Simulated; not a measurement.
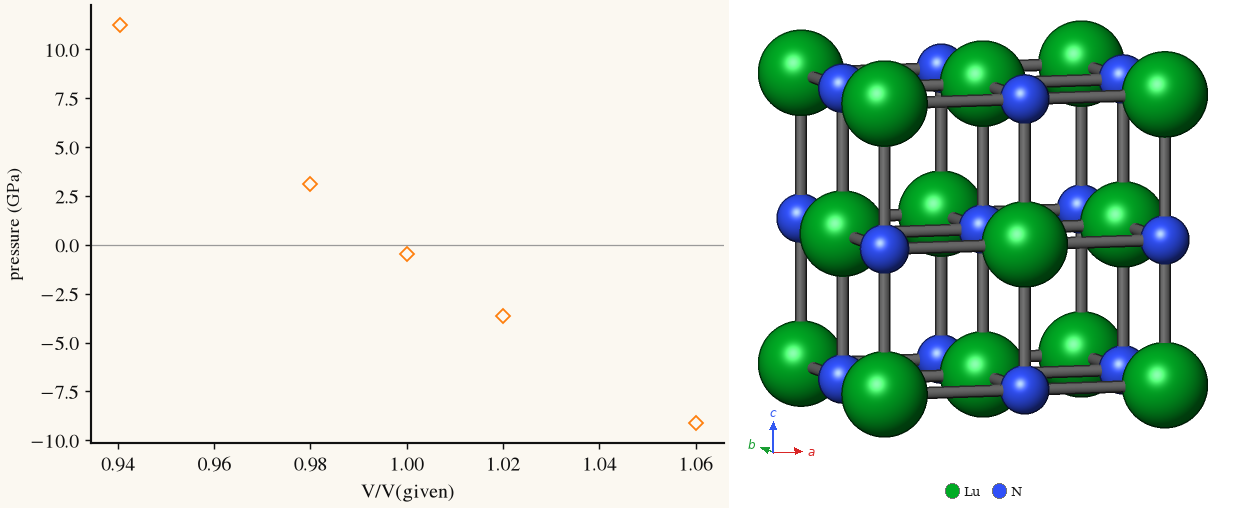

The figure shows the pressure against V/V(given) for LuN, space group Fm-3m (No. 225). The conventional cell is drawn beside the plot.

Cell as given: a = 3.370 Å, b = 3.370 Å, c = 3.370 Å, α = 60.00°, β = 60.00°, γ = 60.00°; 2 atoms.

Calculation: periodic Kohn-Sham DFT of a crystal at fixed atoms, scaled to the stated factor times the given cell; pressure positive in compression. Level: PBE.

- method: frozen-core PAW
- relativity: scalar
- k mesh: 9×9×9
- occupations: Fermi–Dirac
- smearing width: 0.03 eV
- wave cutoff: 420 eV
- PAW set: soft_2

V(given) is 13.53 Å³/atom.

**What does the pressure do across the range?**

It falls from 11.3 GPa at V/V(given) 0.941 to −9.1 GPa at 1.060, and changes sign near 0.997.

**What does the calculation give for the volume at zero pressure from a fit of the pressures?**

13.5 Å³/atom.

Keep in mind: no spin-orbit coupling on heavy atoms; small gap, it may come from the mesh.

The computed values:

```csv
V/V(given),pressure (GPa)
0.941,11.3
0.980,3.1
1.000,-0.4
1.020,-3.6
1.060,-9.1
```

Time and hardware: 5 timed runs behind this (inputs of 2 atoms) needed 2.7 to 10 s of wall time each (median 3 s), on one thread (processor not recorded). The program was a development build.
